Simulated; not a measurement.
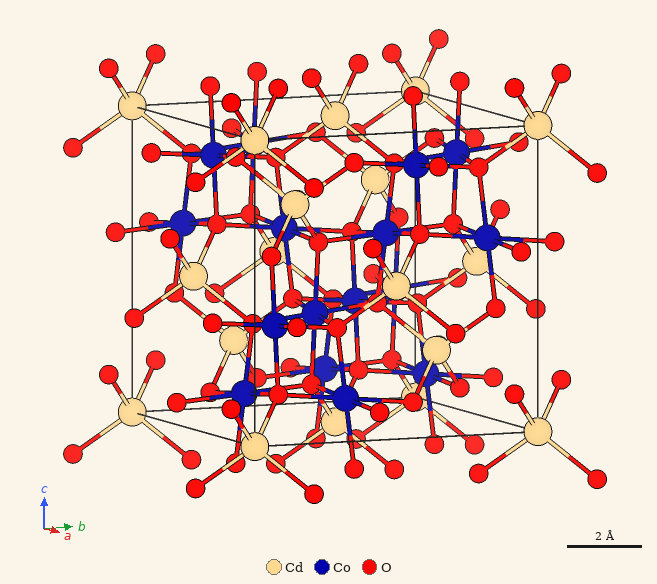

We look at a ball-and-stick model of the crystal slightly off an axis. The edges of the conventional unit cell are marked. Some atoms of the next cells are drawn as well.

CdCo₂O₄, spinel, space group Fd-3m (No. 227), a = 8.344 Å, b = 8.344 Å, c = 8.344 Å, α = 90.00°, β = 90.00°, γ = 90.00°. The model was built from a structure listed in the Materials Project. Earlier steps of the study may have refined or changed the cell and positions. A calculation with the program used it as input.

This one geometry was computed with an electronic-structure code (DFT, plane waves, PAW) at five levels of theory: PBE, PBE with spin-orbit coupling, r2SCAN, PBE0 and HSE06. It was relaxed beforehand with r2SCAN.

Which level gives the highest pressure at this volume, and what does that say about its equilibrium volume?

Answer. Highest: PBE (6.1 GPa) and PBE with spin-orbit coupling (6.2 GPa), which points to the largest equilibrium volume. Lowest, with the smallest volume: PBE0 (-1.6 GPa) and HSE06 (-1.5 GPa). Levels within 0.5 GPa of each other can't be told apart.

How does the band gap change with the level of theory?

Answer. PBE with spin-orbit coupling: a gap of 0.72 eV, direct; PBE: a gap of 0.73 eV, indirect, though the smallest direct gap is only 6 meV larger; r2SCAN: a gap of 1.53 eV, indirect; HSE06: a gap of 3.74 eV, indirect; PBE0: a gap of 4.50 eV, indirect.

Collect the results in a table.

Answer.
| level | cutoff (eV) | k-mesh of the run's cell | gap (eV) | pressure (GPa) |
| --- | --- | --- | --- | --- |
| PBE | 420 | 6×6×6 | 0.73 | 6.1 |
| PBE with spin-orbit coupling | 420 | 6×6×6 | 0.72 | 6.2 |
| r2SCAN | 500 | 6×6×6 | 1.53 | 0.0 |
| PBE0 | 420 | 4×4×4 | 4.50 | -1.6 |
| HSE06 | 420 | 4×4×4 | 3.74 | -1.5 |

Gaps are taken on the k-mesh, the band path or extra points of each run.

Time and hardware: 5 timed runs behind this (inputs of 14 atoms) took 9 s to 1.8 min of wall time each (median 11 s), on one NVIDIA H100 GPU, with 2 threads of AMD EPYC 7R13 (Zen 3). Among them: PBE band structure, 10 s; r2SCAN single point, 11 s; HSE06 single point, 1.8 min; PBE0 single point, 1.8 min. This isn't a like-for-like benchmark. The hosts were shared, and the program was a development build.
